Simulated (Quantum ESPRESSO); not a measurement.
# Sn$_{2}$Ir: single-point calculation

Sn$_{2}$Ir (Fm-3m, 3 atoms in the cell), computed with Kohn-Sham DFT of a periodic cell, PBE, SSSP 1.3 efficiency PBE, no spin polarisation (Quantum ESPRESSO 7.5).

The structure derives from an entry of the Crystallography Open Database. The volume is scaled by 0.96.

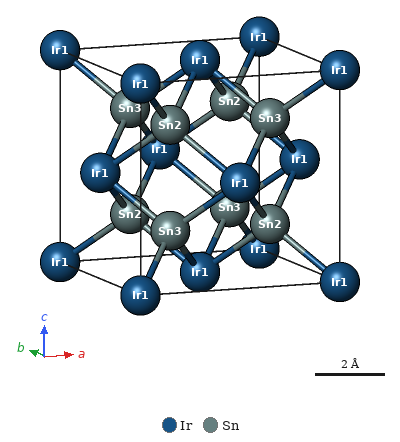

The structure (ball-and-stick view of the cell 4 times as large as that of the calculation, set on its symmetry axes, seen slightly off an axis; atoms are numbered from 1 in the order of the input). Near neighbours in the crystal (not all of them lie inside the picture): Ir has 8 Sn at 2.71 Å; Sn has 4 Ir at 2.71 Å.

Summary:

- outcome: converged
- space group (tolerance 0.01 Å): Fm-3m (225)
- electrons treated: 43
- free energy: −6915.9210 eV
- Fermi energy: 15.482 eV
- gap on the k-point mesh: none (metallic)
- pressure: 11.68 GPa
- largest force (length of the vector): under 0.001 eV/Å
- hardware: 1 thread of Arm Neoverse V1, 24 GiB of memory available, shared host
- wall time: 67 s
- peak memory: 0.38 GiB

Remarks:

Notes on the run: negative rho. Spin–orbit coupling is left out, which matters for Ir. The cell is under a pressure of 11.7 GPa at this level, so it is not at its volume of zero pressure.

The input:
```
&CONTROL
  calculation = 'scf'
  prefix = 'pwscf'
  outdir = './tmp'
  pseudo_dir = './pseudo'
  tprnfor = .true.
  tstress = .true.
  disk_io = 'nowf'
/
&SYSTEM
  ibrav = 0
  nat = 3
  ntyp = 2
  ecutwfc = 60
  ecutrho = 480
  nbnd = 30
  occupations = 'smearing'
  smearing = 'fd'
  degauss = 0.00367493
/
&ELECTRONS
  conv_thr = 6d-10
  electron_maxstep = 120
  mixing_beta = 0.5
/
ATOMIC_SPECIES
Ir   192.2170 Ir_pbe_v1.2.uspp.F.UPF
Sn   118.7100 Sn_pbe_v1.uspp.F.UPF
CELL_PARAMETERS angstrom
   0.0000000000    3.1261704254    3.1261704254
   3.1261704254    0.0000000000    3.1261704254
   3.1261704254    3.1261704254    0.0000000000
ATOMIC_POSITIONS crystal
Ir     0.0000000000    0.0000000000    0.0000000000
Sn     0.7500000000    0.7500000000    0.7500000000
Sn     0.2500000000    0.2500000000    0.2500000000
K_POINTS automatic
7 7 7 0 0 0
```

Command:
```bash
OMP_NUM_THREADS=1 pw.x -in pw.in > pw.out
```

The program's output:
```
This program is part of the open-source Quantum ESPRESSO suite
     for quantum simulation of materials; please cite
         "P. Giannozzi et al., J. Phys.:Condens. Matter 21 395502 (2009);
         "P. Giannozzi et al., J. Phys.:Condens. Matter 29 465901 (2017);
         "P. Giannozzi et al., J. Chem. Phys. 152 154105 (2020);
          URL
     in publications or presentations arising from this work. More details at

     Message from routine setup:
     using ibrav=0 with symmetry is DISCOURAGED, use correct ibrav instead

     G-vector sticks info
     --------------------
     sticks:   dense  smooth     PW     G-vecs:    dense   smooth      PW
     Sum        2299    1159    349                73001    25893    4111

     Using Slab Decomposition

     bravais-lattice index     =            0
     lattice parameter (alat)  =       8.3546  a.u.
     unit-cell volume          =     412.3486 (a.u.)^3
     number of atoms/cell      =            3
     number of atomic types    =            2
     number of electrons       =        43.00
     number of Kohn-Sham states=           30
     kinetic-energy cutoff     =      60.0000  Ry
     charge density cutoff     =     480.0000  Ry
     scf convergence threshold =      6.0E-10
     mixing beta               =       0.5000
     number of iterations used =            8  plain     mixing
     Exchange-correlation= SLA  PW   PBE  PBE
                           (   1   4   3   4   0   0   0)

     celldm(1)=   8.354616  celldm(2)=   0.000000  celldm(3)=   0.000000
     celldm(4)=   0.000000  celldm(5)=   0.000000  celldm(6)=   0.000000

     crystal axes: (cart. coord. in units of alat)
               a(1) = (   0.000000   0.707107   0.707107 )
               a(2) = (   0.707107   0.000000   0.707107 )
               a(3) = (   0.707107   0.707107   0.000000 )

     reciprocal axes: (cart. coord. in units 2 pi/alat)
               b(1) = ( -0.707107  0.707107  0.707107 )
               b(2) = (  0.707107 -0.707107  0.707107 )
               b(3) = (  0.707107  0.707107 -0.707107 )

     PseudoPot. # 1 for Ir read from file:
     Ir_pbe_v1.2.uspp.F.UPF
     Pseudo is Ultrasoft + core correction, Zval = 15.0
     Generated by new atomic code, or converted to UPF format
     Using radial grid of  983 points,  7 beta functions with:
                l(1) =   0
                l(2) =   0
                l(3) =   1
                l(4) =   1
                l(5) =   1
                l(6) =   2
                l(7) =   2
     Q(r) pseudized with  8 coefficients,  rinner =    1.400   1.400   1.400
                                                       1.400   1.400

     PseudoPot. # 2 for Sn read from file:
     Sn_pbe_v1.uspp.F.UPF
     Pseudo is Ultrasoft + core correction, Zval = 14.0
     Generated by new atomic code, or converted to UPF format
     Using radial grid of  891 points,  6 beta functions with:
                l(1) =   0
                l(2) =   0
                l(3) =   1
                l(4) =   1
                l(5) =   2
                l(6) =   2
     Q(r) pseudized with  6 coefficients,  rinner =    1.200   1.200   1.200
                                                       1.200   1.200

     atomic species   valence    mass     pseudopotential
     Ir               15.00   192.21700     Ir( 1.00)
     Sn               14.00   118.71000     Sn( 1.00)

     48 Sym. Ops., with inversion, found

   Cartesian axes

     site n.     atom                  positions (alat units)
         1        Ir     tau(   1) = (   0.0000000   0.0000000   0.0000000  )
         2        Sn     tau(   2) = (   1.0606602   1.0606602   1.0606602  )
         3        Sn     tau(   3) = (   0.3535534   0.3535534   0.3535534  )

     number of k points=    20  Fermi-Dirac smearing, width (Ry)=  0.0037
                       cart. coord. in units 2pi/alat
        k(    1) = (   0.0000000   0.0000000   0.0000000), wk =   0.0058309
        k(    2) = (   0.1010153   0.1010153  -0.1010153), wk =   0.0466472
        k(    3) = (   0.2020305   0.2020305  -0.2020305), wk =   0.0466472
        k(    4) = (   0.3030458   0.3030458  -0.3030458), wk =   0.0466472
        k(    5) = (   0.2020305  -0.0000000   0.0000000), wk =   0.0349854
        k(    6) = (   0.3030458   0.1010153  -0.1010153), wk =   0.1399417
        k(    7) = (   0.4040610   0.2020305  -0.2020305), wk =   0.1399417
        k(    8) = (  -0.2020305  -0.4040610   0.4040610), wk =   0.1399417
        k(    9) = (  -0.1010153  -0.3030458   0.3030458), wk =   0.1399417
        k(   10) = (  -0.0000000  -0.2020305   0.2020305), wk =   0.0699708
        k(   11) = (   0.4040610  -0.0000000   0.0000000), wk =   0.0349854
        k(   12) = (   0.5050763   0.1010153  -0.1010153), wk =   0.1399417
        k(   13) = (  -0.1010153  -0.5050763   0.5050763), wk =   0.1399417
        k(   14) = (   0.0000000  -0.4040610   0.4040610), wk =   0.0699708
        k(   15) = (   0.6060915  -0.0000000   0.0000000), wk =   0.0349854
        k(   16) = (  -0.0000000  -0.6060915   0.6060915), wk =   0.0699708
        k(   17) = (   0.4040610   0.2020305   0.0000000), wk =   0.1399417
        k(   18) = (  -0.2020305  -0.4040610   0.6060915), wk =   0.2798834
        k(   19) = (  -0.1010153  -0.5050763   0.7071068), wk =   0.1399417
        k(   20) = (   0.0000000  -0.4040610   0.6060915), wk =   0.1399417

     Dense  grid:    73001 G-vectors     FFT dimensions: (  60,  60,  60)

     Smooth grid:    25893 G-vectors     FFT dimensions: (  45,  45,  45)

     Initial potential from superposition of free atoms

     starting charge      40.4999, renormalised to      43.0000

     negative rho (up, down):  3.847E-01 0.000E+00
     Starting wfcs are   30 randomized atomic wfcs

     Self-consistent Calculation

     iteration #  1     ecut=    60.00 Ry     beta= 0.50
     Davidson diagonalization with overlap
     ethr =  1.00E-02,  avg # of iterations =  5.7

     negative rho (up, down):  3.138E-01 0.000E+00

     total energy              =    -507.00804425 Ry
     estimated scf accuracy    <       3.98088524 Ry

     iteration #  2     ecut=    60.00 Ry     beta= 0.50
     Davidson diagonalization with overlap
     ethr =  9.26E-03,  avg # of iterations =  2.0

     negative rho (up, down):  3.356E-01 0.000E+00

     total energy              =    -507.85469462 Ry
     estimated scf accuracy    <       2.33498166 Ry

     iteration #  3     ecut=    60.00 Ry     beta= 0.50
     Davidson diagonalization with overlap
     ethr =  5.43E-03,  avg # of iterations =  2.0

     negative rho (up, down):  3.261E-01 0.000E+00

     total energy              =    -508.30409688 Ry
     estimated scf accuracy    <       0.05508385 Ry

     iteration #  4     ecut=    60.00 Ry     beta= 0.50
     Davidson diagonalization with overlap
     ethr =  1.28E-04,  avg # of iterations =  2.8

     negative rho (up, down):  3.221E-01 0.000E+00

     total energy              =    -508.31038035 Ry
     estimated scf accuracy    <       0.00351904 Ry

     iteration #  5     ecut=    60.00 Ry     beta= 0.50
     Davidson diagonalization with overlap
     ethr =  8.18E-06,  avg # of iterations =  6.0

     negative rho (up, down):  3.222E-01 0.000E+00

     total energy              =    -508.31076198 Ry
     estimated scf accuracy    <       0.00043894 Ry

     iteration #  6     ecut=    60.00 Ry     beta= 0.50
     Davidson diagonalization with overlap
     ethr =  1.02E-06,  avg # of iterations =  2.9

     negative rho (up, down):  3.223E-01 0.000E+00

     total energy              =    -508.31080990 Ry
     estimated scf accuracy    <       0.00002453 Ry

     iteration #  7     ecut=    60.00 Ry     beta= 0.50
     Davidson diagonalization with overlap
     ethr =  5.70E-08,  avg # of iterations =  2.6

     negative rho (up, down):  3.223E-01 0.000E+00

     total energy              =    -508.31081507 Ry
     estimated scf accuracy    <       0.00000330 Ry

     iteration #  8     ecut=    60.00 Ry     beta= 0.50
     Davidson diagonalization with overlap
     ethr =  7.67E-09,  avg # of iterations =  2.2

     negative rho (up, down):  3.223E-01 0.000E+00

     total energy              =    -508.31081540 Ry
     estimated scf accuracy    <       0.00000077 Ry

     iteration #  9     ecut=    60.00 Ry     beta= 0.50
     Davidson diagonalization with overlap
     ethr =  1.80E-09,  avg # of iterations =  3.0

     negative rho (up, down):  3.223E-01 0.000E+00

     total energy              =    -508.31081556 Ry
     estimated scf accuracy    <       0.00000002 Ry

     iteration # 10     ecut=    60.00 Ry     beta= 0.50
     Davidson diagonalization with overlap
     ethr =  3.90E-11,  avg # of iterations =  4.2

     negative rho (up, down):  3.223E-01 0.000E+00

     total energy              =    -508.31081557 Ry
     estimated scf accuracy    <          1.7E-09 Ry

     iteration # 11     ecut=    60.00 Ry     beta= 0.50
     Davidson diagonalization with overlap
     ethr =  3.95E-12,  avg # of iterations =  2.2

     negative rho (up, down):  3.223E-01 0.000E+00

     End of self-consistent calculation

          k = 0.0000 0.0000 0.0000 (  3287 PWs)   bands (ev):

   -33.0642 -33.0642 -33.0642  -6.1683  -6.1683  -6.0332  -6.0332  -6.0332
    -5.8533  -5.8533  -5.8533  -5.7019  -5.7019   3.5821  10.8355  10.8355
    10.8355  13.1760  13.1760  13.5062  19.2511  19.2511  19.2511  19.5837
    19.5837  19.5837  20.0750  20.0750  20.0750  21.5798

          k = 0.1010 0.1010-0.1010 (  3239 PWs)   bands (ev):

   -33.0645 -33.0642 -33.0642  -6.1456  -6.1456  -6.0316  -6.0242  -6.0242
    -5.8617  -5.8617  -5.8584  -5.7260  -5.7260   3.8445  10.0406  10.9686
    10.9686  13.0822  13.0822  14.3977  16.6753  18.0832  18.0832  19.3013
    19.7625  19.7625  20.8575  21.0872  21.0872  23.7774

          k = 0.2020 0.2020-0.2020 (  3245 PWs)   bands (ev):

   -33.0653 -33.0643 -33.0643  -6.0821  -6.0821  -6.0175  -5.9989  -5.9989
    -5.8855  -5.8855  -5.8808  -5.7925  -5.7925   4.6011   8.7489  11.2624
    11.2624  12.9942  12.9942  13.9676  16.1272  16.6818  16.6818  18.6344
    19.7937  19.7937  21.6667  22.6554  22.6554  27.1601

          k = 0.3030 0.3030-0.3030 (  3232 PWs)   bands (ev):

   -33.0660 -33.0643 -33.0643  -5.9905  -5.9905  -5.9828  -5.9634  -5.9634
    -5.9228  -5.9201  -5.9201  -5.8864  -5.8864   5.6895   7.4611  11.4471
    11.4471  12.6606  13.1892  13.1892  15.5970  15.5970  16.7950  18.4078
    19.8078  19.8078  23.4967  24.2027  24.2027  26.3894

          k = 0.2020-0.0000 0.0000 (  3243 PWs)   bands (ev):

   -33.0646 -33.0642 -33.0642  -6.1635  -6.1155  -6.0423  -6.0169  -6.0169
    -5.8678  -5.8678  -5.8507  -5.7618  -5.7031   3.9340   9.9975  10.9428
    10.9428  12.8335  13.2057  14.6728  17.0036  17.0613  17.0613  19.3476
    19.9624  20.2792  20.2792  22.2995  22.2995  23.5166

          k = 0.3030 0.1010-0.1010 (  3242 PWs)   bands (ev):

   -33.0651 -33.0643 -33.0643  -6.1375  -6.0506  -6.0418  -5.9953  -5.9947
    -5.8895  -5.8879  -5.8572  -5.8318  -5.7282   4.5340   9.0997  11.1561
    11.1922  12.4827  13.2071  14.4269  15.7161  15.9517  16.7026  19.4346
    20.1644  20.4484  20.5862  23.2241  23.6496  26.3551

          k = 0.4041 0.2020-0.2020 (  3237 PWs)   bands (ev):

   -33.0657 -33.0645 -33.0644  -6.0737  -6.0200  -5.9629  -5.9629  -5.9599
    -5.9305  -5.9203  -5.9184  -5.8796  -5.7960   5.5517   7.9529  11.2885
    11.4332  12.2832  13.0029  13.2721  15.1175  15.2900  17.0072  19.6352
    20.3528  20.4554  21.1774  24.8955  24.8972  26.4564

          k =-0.2020-0.4041 0.4041 (  3220 PWs)   bands (ev):

   -33.0659 -33.0646 -33.0643  -6.0143  -5.9846  -5.9834  -5.9701  -5.9579
    -5.9233  -5.9213  -5.9150  -5.8915  -5.8662   6.2280   7.2551  11.1081
    11.6284  12.0844  13.0204  13.2701  14.6141  15.2808  17.2652  19.1280
    20.1500  20.7639  23.0799  23.9842  24.3764  27.0809

          k =-0.1010-0.3030 0.3030 (  3242 PWs)   bands (ev):

   -33.0655 -33.0646 -33.0643  -6.0888  -6.0164  -5.9958  -5.9905  -5.9630
    -5.9247  -5.8966  -5.8817  -5.8795  -5.7849   5.1720   8.3202  10.9885
    11.6253  12.6362  13.0439  13.2669  14.8375  16.4175  17.3065  18.4619
    19.8735  21.0822  21.6310  22.6266  25.3747  25.7937

          k =-0.0000-0.2020 0.2020 (  3235 PWs)   bands (ev):

   -33.0649 -33.0643 -33.0642  -6.1357  -6.0859  -6.0324  -6.0149  -5.9996
    -5.8854  -5.8708  -5.8619  -5.7909  -5.7343   4.2753   9.3491  10.9388
    11.2625  12.7908  13.1418  15.0313  15.0749  16.8750  17.7703  18.6621
    19.6925  20.7588  20.7850  21.1544  23.7506  25.4334

          k = 0.4041-0.0000 0.0000 (  3246 PWs)   bands (ev):

   -33.0654 -33.0644 -33.0644  -6.1527  -6.0629  -5.9960  -5.9798  -5.9798
    -5.9002  -5.9002  -5.8966  -5.8432  -5.7056   4.9751   8.9825  11.3152
    11.3152  11.6062  13.2741  14.3676  14.9634  14.9634  16.2006  18.9208
    21.4073  21.6805  21.6805  25.0099  25.0099  25.3507

          k = 0.5051 0.1010-0.1010 (  3233 PWs)   bands (ev):

   -33.0658 -33.0646 -33.0645  -6.1273  -6.0597  -5.9658  -5.9576  -5.9557
    -5.9298  -5.9248  -5.9206  -5.8505  -5.7309   5.8640   8.3950  10.6400
    11.6084  11.6355  13.1097  13.2812  14.2167  14.5179  16.9798  19.3397
    21.5819  21.9051  22.3845  25.7680  26.0723  26.1360

          k =-0.1010-0.5051 0.5051 (  3233 PWs)   bands (ev):

   -33.0658 -33.0650 -33.0645  -6.0670  -6.0304  -6.0250  -5.9621  -5.9480
    -5.9304  -5.9256  -5.8769  -5.8631  -5.7987   6.9104   7.5099  10.0655
    11.4359  11.9456  12.8448  13.1423  14.0882  14.4513  17.5235  20.6692
    20.7971  21.2445  22.9867  24.2432  25.2793  27.1746

          k = 0.0000-0.4041 0.4041 (  3228 PWs)   bands (ev):

   -33.0655 -33.0652 -33.0644  -6.0697  -6.0011  -5.9818  -5.9748  -5.9723
    -5.9198  -5.9079  -5.8948  -5.8937  -5.8109   6.1669   7.8823  10.3895
    11.8027  12.1610  12.2838  13.6025  13.8349  15.4133  17.8468  19.2445
    20.4798  21.6631  23.2566  23.5456  23.6786  26.6052

          k = 0.6061-0.0000 0.0000 (  3246 PWs)   bands (ev):

   -33.0662 -33.0646 -33.0646  -6.1440  -6.0790  -6.0018  -5.9493  -5.9493
    -5.9266  -5.9266  -5.8999  -5.8386  -5.7076   6.5662   8.4452   9.4429
    12.0387  12.0387  13.2955  13.3193  13.3193  13.3312  16.8886  18.9151
    23.5434  23.5434  23.6980  25.0813  26.3164  27.1811

          k =-0.0000-0.6061 0.6061 (  3242 PWs)   bands (ev):

   -33.0661 -33.0648 -33.0646  -6.1228  -6.0674  -6.0235  -5.9413  -5.9397
    -5.9378  -5.9363  -5.8760  -5.8481  -5.7321   7.1854   8.1253   9.0036
    11.7364  12.2957  12.7676  12.9463  13.6683  13.6961  17.2284  19.3424
    22.7086  22.7142  24.5445  24.9215  26.5084  26.6824

          k = 0.4041 0.2020 0.0000 (  3236 PWs)   bands (ev):

   -33.0655 -33.0646 -33.0644  -6.1176  -6.0414  -5.9801  -5.9738  -5.9610
    -5.9240  -5.9146  -5.8998  -5.8608  -5.7482   5.2813   8.5337  10.9633
    11.6764  11.8952  13.1793  13.3547  14.5047  15.7204  17.2409  19.1702
    20.3627  20.7624  22.2014  23.7014  25.3107  26.1523

          k =-0.2020-0.4041 0.6061 (  3240 PWs)   bands (ev):

   -33.0657 -33.0649 -33.0644  -6.0687  -6.0169  -5.9968  -5.9692  -5.9544
    -5.9251  -5.9221  -5.8862  -5.8831  -5.8045   6.3701   7.7151  10.7753
    11.0722  12.0496  12.7998  13.3160  14.0033  15.0216  17.9690  19.1368
    21.1223  21.3486  22.5327  23.6801  25.4664  27.1701

          k =-0.1010-0.5051 0.7071 (  3244 PWs)   bands (ev):

   -33.0659 -33.0649 -33.0645  -6.1088  -6.0529  -6.0156  -5.9550  -5.9461
    -5.9316  -5.9275  -5.8785  -5.8576  -5.7519   6.7909   8.0871   9.7211
    11.0862  12.2991  12.8259  13.2956  13.3677  14.4190  17.5906  19.6624
    20.9231  22.7601  23.9152  24.4927  26.2469  27.1554

          k = 0.0000-0.4041 0.6061 (  3221 PWs)   bands (ev):

   -33.0656 -33.0653 -33.0645  -6.0633  -6.0512  -6.0221  -5.9862  -5.9415
    -5.9345  -5.9075  -5.8800  -5.8332  -5.8083   7.4049   7.5172   9.7188
    10.6671  12.6005  12.6079  13.1596  13.5216  14.5970  18.2923  19.7062
    21.0003  22.1559  22.4609  24.7717  26.5079  26.8787

     the Fermi energy is    15.4820 ev

!    total energy              =    -508.31081557 Ry
     estimated scf accuracy    <          7.5E-11 Ry
     smearing contrib. (-TS)   =      -0.00038936 Ry
     internal energy E=F+TS    =    -508.31042620 Ry

     The total energy is F=E-TS. E is the sum of the following terms:
     one-electron contribution =    -129.97957321 Ry
     hartree contribution      =     100.23882870 Ry
     xc contribution           =    -145.97628796 Ry
     ewald contribution        =    -332.59339373 Ry

     convergence has been achieved in  11 iterations

     negative rho (up, down):  3.223E-01 0.000E+00

     Forces acting on atoms (cartesian axes, Ry/au):

     atom    1 type  1   force =     0.00000000    0.00000000   -0.00000000
     atom    2 type  2   force =    -0.00000000    0.00000000   -0.00000000
     atom    3 type  2   force =     0.00000000   -0.00000000    0.00000000

     Total force =     0.000000     Total SCF correction =     0.000000

     Computing stress (Cartesian axis) and pressure

     negative rho (up, down):  3.223E-01 0.000E+00
          total   stress  (Ry/bohr**3)                   (kbar)     P=      116.77
   0.00079381  -0.00000000  -0.00000000          116.77       -0.00       -0.00
  -0.00000000   0.00079381  -0.00000000           -0.00      116.77       -0.00
  -0.00000000  -0.00000000   0.00079381           -0.00       -0.00      116.77

=------------------------------------------------------------------------------=
   JOB DONE.
=------------------------------------------------------------------------------=
```

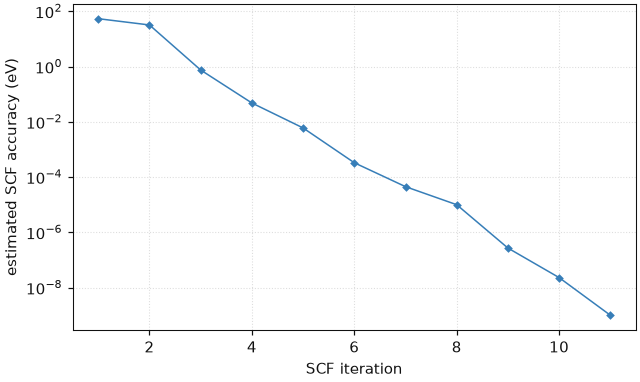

Convergence of the self-consistent field: estimated SCF accuracy against the iteration. The field takes 11 iterations in all.
